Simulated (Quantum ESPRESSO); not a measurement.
System: Br, space group Cmce (No. 64), 4 atoms in the primitive cell.

```
Br
1.0
     3.36325   -2.32255    0.00000
     3.36325    2.32255    0.00000
     0.00000    0.00000    8.70230
Br
4
Direct
  0.36510 0.63490 0.39010
  0.13490 0.86510 0.89010
  0.63490 0.36510 0.60990
  0.86510 0.13490 0.10990
```

Quantum ESPRESSO 7.5; LDA, JTH 2.0 LDA, no spin polarisation, no spin-orbit coupling, 5×5×2 k mesh, 490 eV cutoff.

What does the calculation give for the electronic structure? The path is Γ–X–S–R–A–Z–Γ–Y–X1–A1–T–Y|Z–T.

A semiconductor. The gap along this path is 1.71 eV, from the valence-band top at R to the conduction-band bottom between Γ and X; the smallest direct gap, between Γ and X, is only slightly larger at 1.75 eV. At Γ the lowest conduction band lies only 0.03 eV higher. At Y the top valence band lies only 0.02 eV lower. Two bands meet at the valence-band top at R: it is doubly degenerate (spin aside). The top valence band spans 0.6 eV and the lowest conduction band 0.7 eV. The direct gaps are 2.00 eV at X1, 1.82 eV at Y and 2.61 eV at A1.

Spin-orbit coupling is left out, which matters for Br. LDA, GGA and most meta-GGA functionals understate gaps. In reduced coordinates of the cell that was run, X is (0.369, −0.369, 0), S is (0, −0.5, 0), R is (0, −0.5, −0.5), A is (0.369, −0.369, −0.5), Z is (0, 0, −0.5), Y is (−0.5, −0.5, 0), X1 is (−0.369, −0.631, 0), A1 is (−0.369, −0.631, −0.5) and T is (−0.5, −0.5, −0.5).

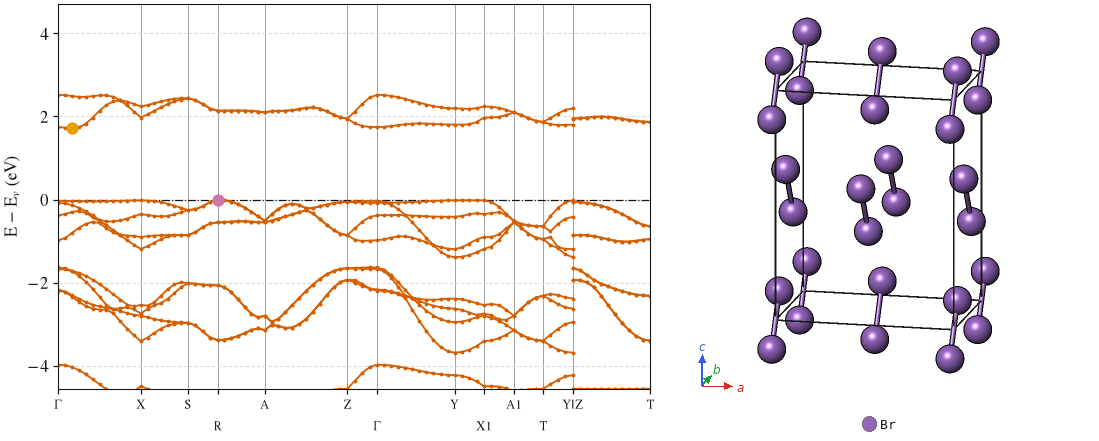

Band structure, beside the structure. Energies are counted from the top of the valence band.

Run time: the Quantum ESPRESSO run behind this (4 atoms in its input) needed 1.9 min (wall time) on one thread of Arm Neoverse V1. The host was shared with other jobs.
